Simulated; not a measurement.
Take the following structure.

```xyz
24
Lattice="9.8340 0.0000 0.0000 0.0000 5.6554 0.0000 0.0000 0.0000 5.2494" Properties=species:S:1:pos:R:3 pbc="T T T"
Al    6.6050    3.7508    2.5813
Al    8.1460    0.9231    2.5813
Al    8.1460    4.7324    5.2061
Al    6.6050    1.9046    5.2061
In    0.0000    3.8339    2.5565
In    0.0000    1.8215    5.1812
N     6.7378    3.6674    4.4921
N     8.0132    0.8396    4.4921
N     8.0132    4.8158    1.8674
N     6.7378    1.9881    1.8674
N     0.0000    3.9683    4.7563
N     0.0000    1.6871    2.1316
Al    1.6880    0.9231    2.5813
Al    3.2290    3.7508    2.5813
Al    3.2290    1.9046    5.2061
Al    1.6880    4.7324    5.2061
In    4.9170    1.0062    2.5565
In    4.9170    4.6492    5.1812
N     1.8208    0.8396    4.4921
N     3.0962    3.6674    4.4921
N     3.0962    1.9881    1.8674
N     1.8208    4.8158    1.8674
N     4.9170    1.1406    4.7563
N     4.9170    4.5148    2.1316
```

Question: Say what kind of structure these coordinates give.

Answer: The material is Al$_{2}$InN$_{3}$. The structure has Cmc2_1 (No. 36) symmetry and a base-centred orthorhombic lattice. The cell has 24 atoms, namely 8 Al, 4 In, 12 N. The coordination shell of Al holds four N in a tetrahedral arrangement at 1.90 to 1.92 Å. Each In atom has four N in a tetrahedral arrangement at 2.18 to 2.20 Å around it. N takes two kinds of site: 8b with three Al and one In in a distorted tetrahedral arrangement (1.90 to 1.92 Å to Al, 2.18 Å to In); 4a with two Al and two In in a distorted tetrahedral arrangement (1.91 Å to Al, 2.19 to 2.20 Å to In). The bonds build a three-dimensional framework.

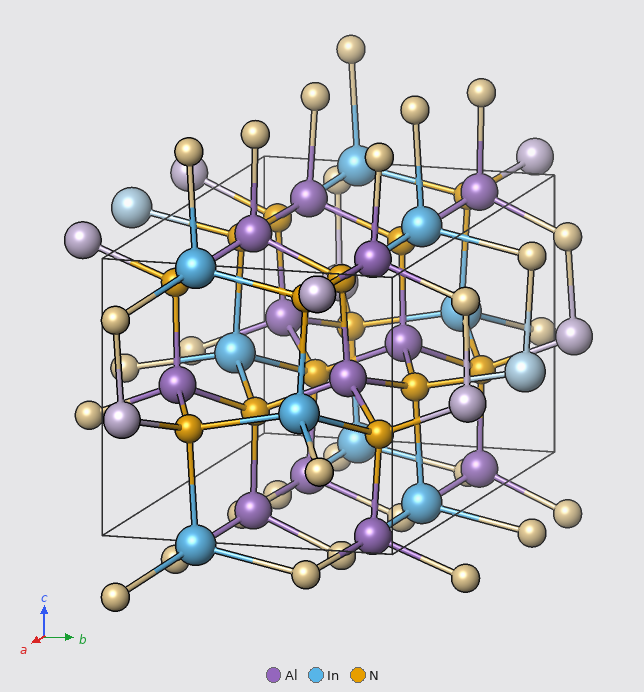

Shown here is a ball-and-stick view of the crystal, taken slightly off an axis. Atoms at the boundary of the conventional unit cell (the box) are drawn once for each face, edge or corner they touch. Bonds that leave the box are completed with the atoms at their other ends, in fainter colours.

The initial geometry was a structure listed in the Materials Project. Earlier steps of the study may have refined or changed the cell and positions. The program was used for an electronic-structure calculation on it.
